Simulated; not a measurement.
Na₃InF₆

Space group Fm-3m. The cell comes from a database of computed structures, not from a measurement.

Input file:

```
crystal:
  lattice:
    - [0.0, 4.284763, 4.284763]
    - [4.284763, 0.0, 4.284763]
    - [4.284763, 4.284763, 0.0]
  atoms:
    - { symbol: Na, position: [0.25, 0.25, 0.25] }
    - { symbol: Na, position: [0.75, 0.75, 0.75] }
    - { symbol: Na, position: [0.5, 0.5, 0.5] }
    - { symbol: In, position: [0.0, 0.0, 0.0] }
    - { symbol: F, position: [0.243308, 0.243308, 0.756692] }
    - { symbol: F, position: [0.243308, 0.756692, 0.756692] }
    - { symbol: F, position: [0.756692, 0.756692, 0.243308] }
    - { symbol: F, position: [0.243308, 0.756692, 0.243308] }
    - { symbol: F, position: [0.756692, 0.243308, 0.756692] }
    - { symbol: F, position: [0.756692, 0.243308, 0.243308] }
basis:
  ecutwfc: 420
  fft_grid_basis: typed
kpoints:
  mp_grid: { grid: [6, 6, 6] }
hamiltonian:
  xc: pbe
  pseudopotentials: { kind: paw }
scf:
  occupations: { method: gaussian, width: 0.05 }
output:
  forces: true
  stress: true
  eigenvalues: true
  bader: true
  write_density: true
  volumetric_format: npy
  elf: true
```

Command:

```sh
dft run input.yaml --threads 1 --pin off --max-ram 3072MiB --backend cpu --events-out ev --progress --plain --runs-dir out
```

The picture shows the conventional cell (a = 8.57 Å, b = 8.57 Å, c = 8.57 Å, α = 90.00°, β = 90.00°, γ = 90.00°).

Theory: DFT PBE, scalar-relativistic, plane waves, PAW.

Q: Predict the deformation density (crystal less neutral atoms): where will charge gather?

A: F–In (2.09 Å): Δρ is −0.011 e/Å³ at the midpoint (close to a masked core, so read it with care).
- F–Na (2.20 Å): Δρ is +0.010 e/Å³ at the midpoint (close to a masked core, so read it with care).
- Over the whole cell, outside the masked cores, the largest gain lies at the edge of the masked core of F, and the largest loss lies at the edge of the masked core of In.
- The rearranged charge, half the integral of |Δρ|, is about 0.22 e an atom.
- Bader charges: Na +0.92, In +2.07 and F −0.81 e.

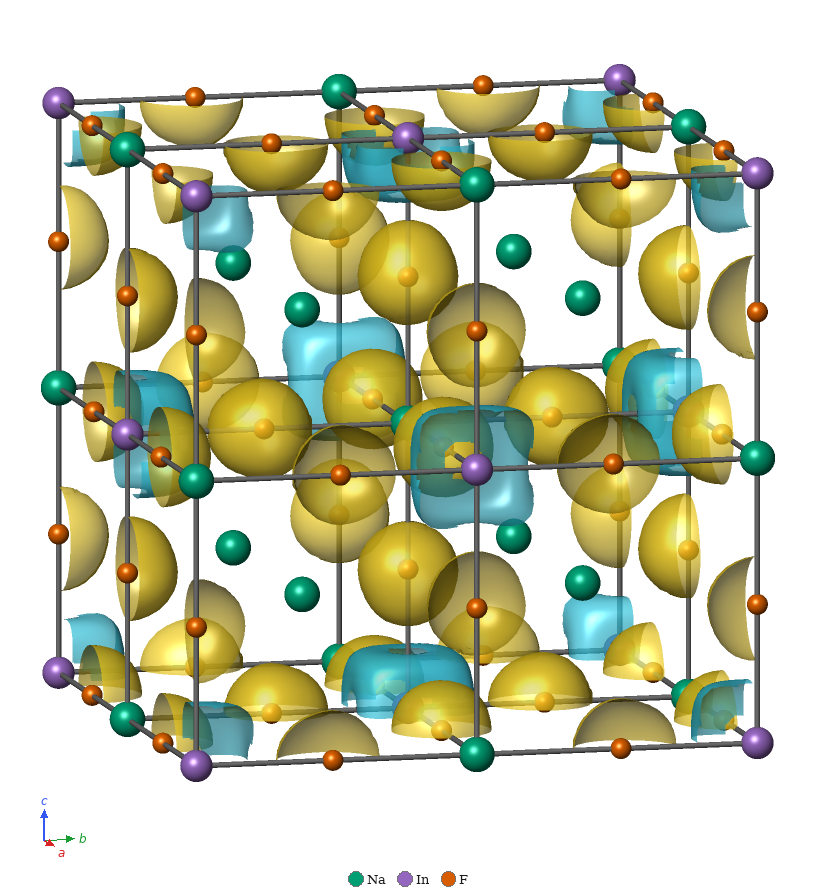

Computed deformation density: yellow surfaces at +0.08 and cyan ones at −0.08 e/Å³, in the conventional cell seen slightly off an axis (the regions close to the nuclei are left out).

Cores are masked to 1.0 Å (Na), 0.9 Å (In) and 0.6 Å (F).

In a PAW calculation such maps are meaningful between the atoms, not at the nuclei.

Cost: the run behind this (10 atoms in its input) took 67 s of wall time on one thread of Arm Neoverse V1, with a peak memory of 0.44 GiB. The host was shared, so the time is rough. The program was a development build.
